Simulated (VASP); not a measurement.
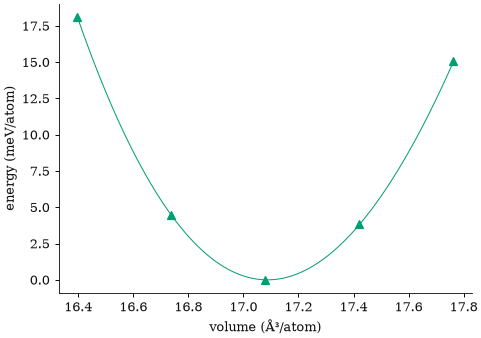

The plot gives the computed energy against volume.

Computed with VASP 6.6.1: plane-wave DFT, no spin polarisation; energies at scaled volumes of the given cell, shape and fractions fixed, counted from the fit's minimum, third-order Birch-Murnaghan fit. Level: PBEsol.

**For which of these solids was it computed?**
A. TaAs, I4_1md (No. 109)
B. SiTe₂, P-3m1 (No. 164)
C. La₃AlN, Pm-3m (No. 221)

A, TaAs: energy from 0.00 meV/atom to 18.10 meV/atom, V0 17.09 Å³/atom, B0 193 GPa. The others give: La₃AlN, energy from 0.00 meV/atom to 51.32 meV/atom, V0 25.45 Å³/atom, B0 70.6 GPa; SiTe₂, energy from 0.16 meV/atom to 34.23 meV/atom, V0 28.77 Å³/atom, B0 58.1 GPa.

For SiTe₂, limits of the calculation: the atomic fractions, and in a volume scan the shape, are frozen while scaling, which makes layered, chain and framework solids too stiff.

For TaAs, limits of the calculation: the atomic fractions, and in a volume scan the shape, are frozen while scaling, which makes layered, chain and framework solids too stiff.

Wall-clock times with 3 to 5 atoms in the input: PBEsol single point (2 runs), 34 to 79 s each; PBEsol equation of state (20 runs), 32 s to 8.4 min each. They ran on 1 to 2 MPI ranks of various Intel Xeon processors. This isn't a like-for-like benchmark. The hosts were shared, so the times are rough.
